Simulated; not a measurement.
**Ta: one change and its effect**

System: Ta (6 atoms in the cell).
Method of run A: DFT PBEsol, scalar-relativistic, plane waves, PAW, no spin polarisation.

The structure derives from an entry of the Crystallography Open Database. Text and figures count atoms from 1; the logs count them from 0 in places.

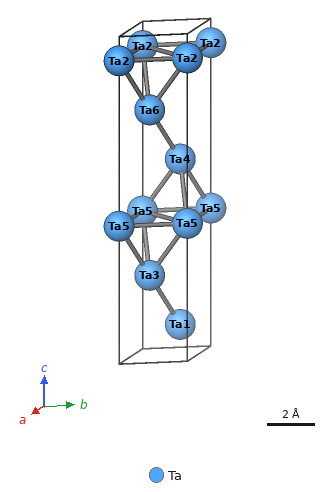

The input geometry (ball-and-stick view of the cell of the calculation, set on other vectors, seen slightly off an axis; atoms are numbered from 1 in the order of the input). An atom can appear more than once, as a periodic image.

### Input file, run A
```yaml
crystal:
  lattice:
    - [2.11, -2.11, 0.0]
    - [2.11, 0.0, -2.11]
    - [8.3533974596, 8.3533974596, 8.3533974596]
  atoms:
    - { symbol: Ta, position: [0.6666666667, 0.6666666667, 0.0841804392] }
    - { symbol: Ta, position: [0.0, 0.0, 0.9261532254] }
    - { symbol: Ta, position: [0.3333333333, 0.3333333333, 0.2525749964] }
    - { symbol: Ta, position: [0.6666666667, 0.6666666667, 0.5893641109] }
    - { symbol: Ta, position: [0.0, 0.0, 0.4209695536] }
    - { symbol: Ta, position: [0.3333333333, 0.3333333333, 0.7577586681] }
basis:
  ecutwfc: 420
kpoints:
  mp_grid: { grid: [18, 18, 4] }
hamiltonian:
  xc: pbesol
scf:
  occupations: { method: gaussian, width: 0.15 }
output:
  forces: true
  stress: true
  eigenvalues: true
```

Command:
```bash
dft run input.yaml --threads 2 --pin off --max-ram 5120MiB --backend cpu --events-out ev --progress --plain --runs-dir out
```

Hardware: 2 threads of Intel Xeon (Granite Rapids), 32 GiB of memory available, shared host.

### Output, shortened to warnings, some set-up lines, iterations and results (run A)
```
Basis set: ecut = 420 eV, 2149 PW (Γ), exchange–correlation on 40×40×200 points (8 copies of the dense FFT grid, shifted against one another)
Symmetry: 12 space group operations
k-points: 138 of 1296
Initial density: superposition of atomic densities (neutral atoms: chi_scale 0, normalization atom), corrected by the library's trained network
[...]
SCF iter   1: F=—  HF=-58837.354788 eV  |F-HF|=—  |Δ(HF+E_count)|=         —  Δρ=2.91e-3  dr2=2.38e-2  ethr=1.77e-3  ⟨swp⟩=5.2  Hψ=24617  notcnv=0
SCF iter   2: F=—  HF=-58837.353767 eV  |F-HF|=—  |Δ(HF+E_count)|=   1.02e-3  Δρ=1.70e-3  dr2=6.71e-3  ethr=3.05e-5  ⟨swp⟩=1.3  Hψ=7715  notcnv=0
SCF iter   3: F=—  HF=-58837.353707 eV  |F-HF|=—  |Δ(HF+E_count)|=   5.93e-5  Δρ=1.67e-4  dr2=3.79e-5  ethr=8.61e-6  ⟨swp⟩=1.4  Hψ=6422  notcnv=0
SCF iter   4: F=—  HF=-58837.353701 eV  |F-HF|=—  |Δ(HF+E_count)|=   6.50e-6  Δρ=4.57e-5  dr2=2.59e-6  ethr=4.86e-8  ⟨swp⟩=2.1  Hψ=8471  notcnv=0
SCF iter   5: F=-58837.353700 eV  HF=-58837.353700 eV  |F-HF|=2.98e-8  |Δ(HF+E_count)|=   6.91e-7  Δρ=8.55e-6  dr2=7.06e-8  ethr=3.32e-9  ⟨swp⟩=2.0  Hψ=8509  notcnv=0
SCF iter   6: F=-58837.353700 eV  HF=-58837.353700 eV  |F-HF|=1.19e-9  |Δ(HF+E_count)|=   8.10e-9  Δρ=1.44e-6  dr2=2.42e-9  ethr=9.05e-11  ⟨swp⟩=7.0  Hψ=26849  notcnv=0
SCF 1 converged in 6 iterations: F = -58837.353700 eV  dr2 = 2.42e-9
SCF converged after 6 iterations
Free energy (F): -58837.353700 eV
Harris-Foulkes:  -58837.353700 eV  (|F-HF|=1.19e-9)
Internal energy: -58837.270403 eV  (E = F + TS)
E sigma→0 (E₀):  -58837.312051 eV
Entropy (-TS):   -0.083298 eV (-13.883 meV/atom)
Fermi energy:    18.181173 eV
--- Per-component energies (eV) ---
  E_band       = -684.748963
  E_kinetic    = 2190.401083
  E_local      = -3426.033017  (includes V_loc(G=0)·N_el)
  E_nonlocal   = 101.818514
  E_hartree    = 1178.412398
  E_xc         = -1299.189321
  E_vxc        = -1219.259496  (∫ρ·V_xc dr)
  E_paw        = -49633.519219  (= ΣΔE_a)
  E_vpaw       = -688.501310  (= ΣTr[D̂ρ^β])
  E_aug_tail   = 0.000914  (compensation charges beyond the density's cutoff)
  E_ewald      = -7950.443633
  E_core_change = 1.281879  (= ΣΔE_core)
  E_smearing   = -0.083298  (= −TS)
  E_closure    = 0.000000  (closes the sum)
  Σ components = -58837.353700   (vs F -58837.353700, Δ=0.00e0)
--- Forces (eV/Å), atoms counted from 1 ---
  atom   1  Ta     0.51644161     0.51644161     0.51644161
  atom   2  Ta    -0.51644161    -0.51644161    -0.51644161
  atom   3  Ta    -0.02382674    -0.02382674    -0.02382674
  atom   4  Ta     0.00098159     0.00098159     0.00098159
  atom   5  Ta    -0.00098159    -0.00098159    -0.00098159
  atom   6  Ta     0.02382674     0.02382674     0.02382674
  max |Σ_I F_I| component: 1.08e-16 eV/Å
--- Stress (GPa, compression-positive) ---
       -3.845735       0.362452       0.362452
        0.362452      -3.845735       0.362452
        0.362452       0.362452      -3.845735
  P = ⅓ Tr σ = -3.8457 GPa (-38.457 kbar)
```

Run B used a changed input.

### The two runs side by side

| quantity | run A | run B |
| --- | --- | --- |
| outcome | converged | converged |
| free energy per atom (eV) | −9806.2256 | −9806.2266 |
| energy per atom, smearing taken to zero (eV) | −9806.2187 | −9806.2196 |
| gap on the mesh (eV) | 0.00 | 0.00 |
| pressure (GPa) | −3.85 | −3.85 |
| largest force (eV/Å) | 0.895 | 0.895 |
| SCF iterations | 6 | 6 |
| irreducible k-points | 138 | 138 |
| plane waves at Γ | 2149 | 5647 |
| wall time (shared host) | 8 s | 20 s |

What was changed in the input?

The change (lines with − go, lines with + come):
```diff
-  ecutwfc: 420
+  ecutwfc: "800 eV"
```

The free energy of run B is 1.0 meV per atom lower, which measures how much it depends on this numerical setting. More plane waves can only lower the energy of a fixed Hamiltonian, so the higher cutoff gives the lower value. The number of SCF iterations is the same. The plane waves at Γ go from 2149 to 5647. On the same kind of shared host run B took about 2.5 times as long.

### Output, shortened to warnings, some set-up lines, iterations and results (run B)
```
Basis set: ecut = 800 eV, 5647 PW (Γ), exchange–correlation on 60×60×270 points (8 copies of the dense FFT grid, shifted against one another)
Symmetry: 12 space group operations
k-points: 138 of 1296
Initial density: superposition of atomic densities (neutral atoms: chi_scale 0, normalization atom), corrected by the library's trained network
[...]
SCF iter   1: F=—  HF=-58837.360308 eV  |F-HF|=—  |Δ(HF+E_count)|=         —  Δρ=3.03e-3  dr2=2.39e-2  ethr=1.77e-3  ⟨swp⟩=5.3  Hψ=24688  notcnv=0
SCF iter   2: F=—  HF=-58837.359338 eV  |F-HF|=—  |Δ(HF+E_count)|=   9.70e-4  Δρ=1.75e-3  dr2=6.68e-3  ethr=3.07e-5  ⟨swp⟩=1.3  Hψ=7718  notcnv=0
SCF iter   3: F=—  HF=-58837.359321 eV  |F-HF|=—  |Δ(HF+E_count)|=   1.72e-5  Δρ=1.68e-4  dr2=3.48e-5  ethr=8.56e-6  ⟨swp⟩=1.4  Hψ=6426  notcnv=0
SCF iter   4: F=—  HF=-58837.359405 eV  |F-HF|=—  |Δ(HF+E_count)|=   8.38e-5  Δρ=4.59e-5  dr2=2.60e-6  ethr=4.46e-8  ⟨swp⟩=2.1  Hψ=8567  notcnv=0
SCF iter   5: F=-58837.359404 eV  HF=-58837.359404 eV  |F-HF|=3.36e-8  |Δ(HF+E_count)|=   6.82e-7  Δρ=8.66e-6  dr2=7.33e-8  ethr=3.33e-9  ⟨swp⟩=2.0  Hψ=8470  notcnv=0
SCF iter   6: F=-58837.359404 eV  HF=-58837.359404 eV  |F-HF|=1.23e-9  |Δ(HF+E_count)|=   7.45e-9  Δρ=1.56e-6  dr2=2.70e-9  ethr=9.40e-11  ⟨swp⟩=7.4  Hψ=26250  notcnv=0
SCF 1 converged in 6 iterations: F = -58837.359404 eV  dr2 = 2.70e-9
SCF converged after 6 iterations
Free energy (F): -58837.359404 eV
Harris-Foulkes:  -58837.359404 eV  (|F-HF|=1.23e-9)
Internal energy: -58837.276108 eV  (E = F + TS)
E sigma→0 (E₀):  -58837.317756 eV
Entropy (-TS):   -0.083297 eV (-13.883 meV/atom)
Fermi energy:    18.181061 eV
--- Per-component energies (eV) ---
  E_band       = -684.753905
  E_kinetic    = 2190.385227
  E_local      = -3426.019722  (includes V_loc(G=0)·N_el)
  E_nonlocal   = 101.830637
  E_hartree    = 1178.405593
  E_xc         = -1299.171695
  E_vxc        = -1219.238252  (∫ρ·V_xc dr)
  E_paw        = -49633.544387  (= ΣΔE_a)
  E_vpaw       = -688.522449  (= ΣTr[D̂ρ^β])
  E_aug_tail   = -0.000006  (compensation charges beyond the density's cutoff)
  E_ewald      = -7950.443633
  E_core_change = 1.281879  (= ΣΔE_core)
  E_smearing   = -0.083297  (= −TS)
  E_closure    = 0.000000  (closes the sum)
  Σ components = -58837.359404   (vs F -58837.359404, Δ=0.00e0)
--- Forces (eV/Å), atoms counted from 1 ---
  atom   1  Ta     0.51648566     0.51648566     0.51648566
  atom   2  Ta    -0.51648566    -0.51648566    -0.51648566
  atom   3  Ta    -0.02380191    -0.02380191    -0.02380191
  atom   4  Ta     0.00096925     0.00096925     0.00096925
  atom   5  Ta    -0.00096925    -0.00096925    -0.00096925
  atom   6  Ta     0.02380191     0.02380191     0.02380191
  max |Σ_I F_I| component: 1.11e-16 eV/Å
--- Stress (GPa, compression-positive) ---
       -3.849561       0.362844       0.362844
        0.362844      -3.849561       0.362844
        0.362844       0.362844      -3.849561
  P = ⅓ Tr σ = -3.8496 GPa (-38.496 kbar)
```

For both runs: Spin–orbit coupling is left out, which matters for Ta.
